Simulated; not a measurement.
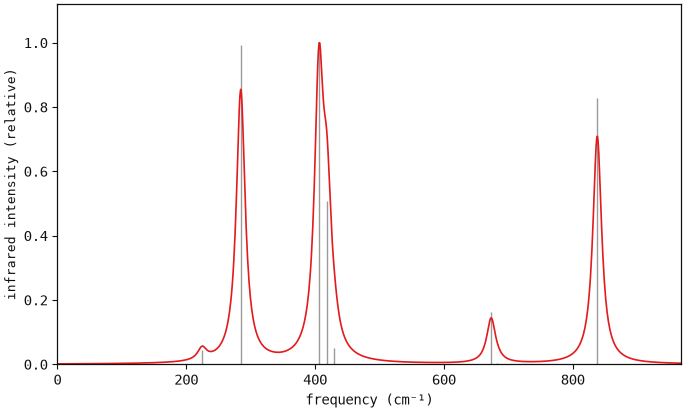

The picture above shows the infrared spectrum of the zone-centre phonons for Al₂O₃, space group R3m (No. 160). Lines are broadened by Lorentzians of 17 cm⁻¹ full width; the spectrum is scaled to its strongest line. These are zero-field (TO) frequencies; inactive modes don't show.

Structure:
```yaml
crystal:
  lattice:
    - [1.50785, 0.87056, 5.77465]
    - [-1.50785, 0.87056, 5.77465]
    - [0.00000, -1.74112, 5.77465]
  atoms:
    - { symbol: Al, position: [0.80706, 0.80706, 0.80706] }
    - { symbol: Al, position: [0.30672, 0.30672, 0.30672] }
    - { symbol: O, position: [0.97179, 0.97179, 0.97179] }
    - { symbol: O, position: [0.41788, 0.41788, 0.41788] }
    - { symbol: O, position: [0.19354, 0.19354, 0.19354] }
```

Method: perturbation theory at the zone centre of a relaxed insulator, optical modes (intensities summed over a level), dielectric tensors and Born charges, a negative frequency is imaginary, spin-unpolarised plane waves. Level: PBEsol.

- periodic directions: 3
- potentials: PAW
- wave cutoff: 420 eV
- k mesh: 8×8×8

**Which are the strongest infrared lines?**

The strongest infrared line is at 406.0 cm⁻¹, followed by 284.6 (99 % of it), 838.0 (83 % of it) and 418.4 (51 % of it).

Cost: the PBEsol phonon run behind this needed 50 s on 4 threads of Intel Xeon 6975P-C (Granite Rapids), with a peak memory of 0.9 GiB. The command was `dft run input.yaml --threads 4 --pin off --max-ram 6451MiB --backend cpu --events-out ev --progress --plain --runs-dir out`. The host was shared, so the time is rough. The program was a development build.
